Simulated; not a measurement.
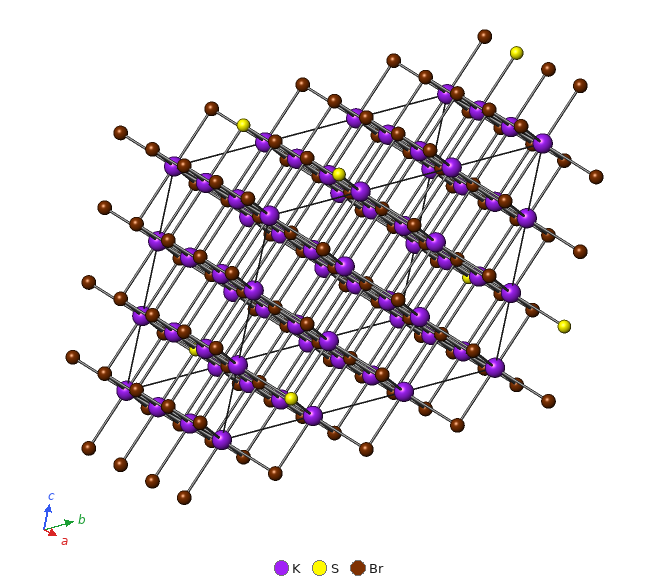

Drawn in the ball-and-stick manner and seen slightly off an axis. One simulation cell is framed, with atoms on its boundary repeated. Some atoms of the next cells are drawn as well.

The cell is given by a = 14.00 Å, b = 14.00 Å, c = 14.00 Å, α = 60.00°, β = 60.00°, γ = 60.00°.

A stick is drawn for Br–K up to 4.16 Å, K–S up to 4.00 Å (cut-off distances).

The composition is K$_{27}$SBr$_{26}$.

### Which Bravais lattice does it have?

Face-centred cubic.

### How many neighbours does Br have, and of what kind?

Six K in an octahedral arrangement at about 3.3 Å.

### Which atoms are bonded to S?

Six K in an octahedral arrangement at about 3.3 Å.

### In how many dimensions do the bonds extend?

The bonds build a three-dimensional framework.

The starting point was a structure as deposited in the Crystallography Open Database, repeated into a supercell with a point defect put in. Earlier steps of the study may have refined or changed the cell and positions. A calculation with the program used it as input.

Time and hardware: a run of the calculation behind this (54 atoms in its input) took 77 s of wall time on 4 threads of Arm Neoverse V1, with a peak memory of 6.6 GiB. The host was shared with other jobs. The program was a development build.
